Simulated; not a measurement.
**GaN: density, localisation and related maps**

Input file:

```
crystal:
  lattice:
    - [0.0, 2.2535006075, 2.3211056257]
    - [2.2535006075, 0.0, 2.3211056257]
    - [2.2535006075, 2.2535006075, 0.0]
  atoms:
    - { symbol: Ga, position: [0.0, 0.0, 0.0] }
    - { symbol: "N", position: [0.75, 0.75, 0.75] }
basis:
  ecutwfc: 420
kpoints:
  mp_grid: { grid: [10, 10, 10] }
hamiltonian:
  xc: pbe
scf:
  occupations: { method: gaussian, width: 0.05 }
output:
  forces: true
  stress: true
  eigenvalues: true
  write_density: true
  write_potential: true
  elf: true
  volumetric_format: npy
```

Launched as:

```sh
dft run input.yaml --threads 1 --pin off --max-ram 2560MiB --backend cpu --events-out ev --progress --plain --runs-dir out
```

Below, planes, directions and counts refer to the conventional cell (a = 3.19 Å, b = 3.19 Å, c = 4.64 Å, α = 90.00°, β = 90.00°, γ = 90.00°).

Space group I-4m2; a structure from a database of computed crystals, not necessarily the ambient phase; changed on purpose from its base cell (strain +0.0300 x Voigt [0, 0, 1, 0, 0, 0], atoms carried along).

Level of theory: DFT PBE, scalar-relativistic, plane waves, PAW.

In a PAW calculation such maps are meaningful between the atoms, not at the nuclei.

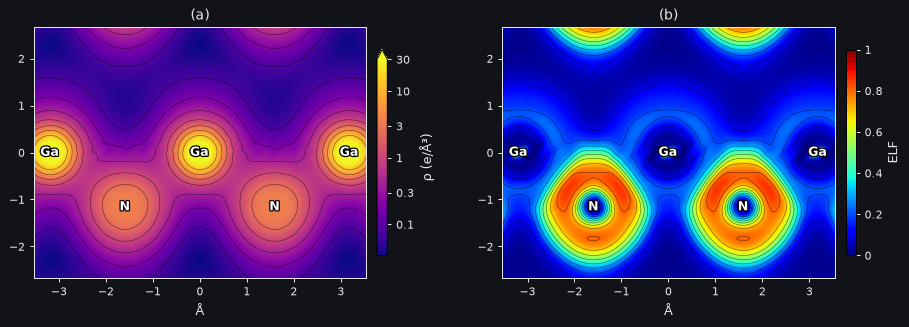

Figure 1. (a) valence pseudo-density; (b) ELF on the (010) plane of the conventional cell.

Question: Read the bonding off the picture.

Answer: Atoms in the plane: Ga and N.
Ga–N (1.97 Å): ρ is about 0.71 e/Å³ halfway; the ELF peaks at about 0.85 in the valence shell of N, 0.7 Å from its nucleus, and is about 0.45 at the midpoint.
Between the atoms the lowest density in this plane is 0.03 e/Å³.

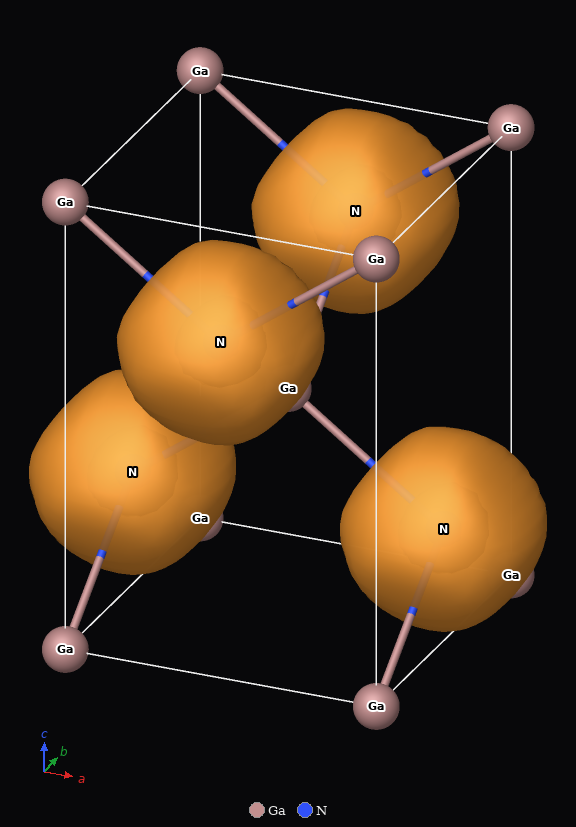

Figure 2. Isosurface of the ELF at 0.65 (orange), seen at an oblique angle. Only the valence region is drawn (cores and ρ < 0.01 e/Å³ removed). Sticks mark near contacts.

Question: Where are the electrons localised?

Answer: At this value the surface marks out two regions wrapped around N (the valence shell of each), counted in one cell of 4 atoms. Any copies at cell faces, edges or corners count once.

Question: Does the calculation make it a metal, or give it a gap?

Answer: It is gapped, with a Kohn–Sham gap of 1.5 eV at the computed k-points (the band edges may lie off the mesh, which would make the gap smaller).

Timing: the PBE single point behind this (2 atoms in its input) took 2 s on one thread of Intel Xeon 6975P-C (Granite Rapids), with a peak memory of 0.38 GiB. The host was shared with other jobs. The program was a development build.
